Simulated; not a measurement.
```xyz
6
Lattice="3.6697 0.0000 0.0000 -1.8349 3.1781 0.0000 0.0000 0.0000 33.3243" Properties=species:S:1:pos:R:3 pbc="T T T"
S     1.8349    1.0594    6.8795
Sn    0.0000    0.0000    8.3614
S     0.0000    2.1187    9.8403
S     1.8349    1.0594   12.6639
Sn    0.0000    0.0000   14.1405
S     0.0000    2.1187   15.6224
```

The calculation used DFT PBE+D3(BJ), scalar-relativistic, plane waves, PAW.

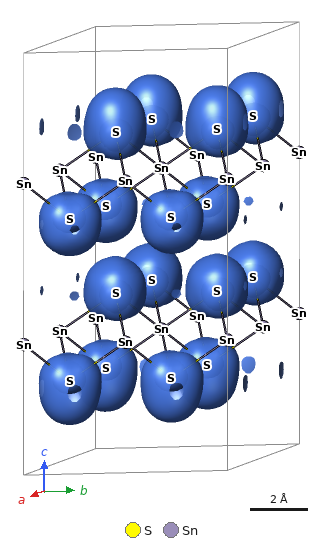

SnS2 (slab). Isosurface of the ELF at 0.75 (blue), seen slightly off an axis. Core shells and regions of very low density are left out. Sticks mark near contacts.

Identify the bonds, lone pairs and shells in this picture.

At this value the surface marks out four regions wrapped around S (the valence shell of each), counted in one cell of 6 atoms. Counts are for one cell; the picture repeats the cell along the surface.

Values along some short contacts:
Sn–S (2.58 Å): the ELF peaks at about 0.85 in the valence shell of S, 0.8 Å from its nucleus, and is about 0.55 at the midpoint.

Run time: the PBE+D3(BJ) single point behind this (6 atoms in its input) took 7.2 s of wall time on 4 threads of Arm Neoverse V2, with a peak memory of 0.71 GiB. The host was shared, and the program was a development build.
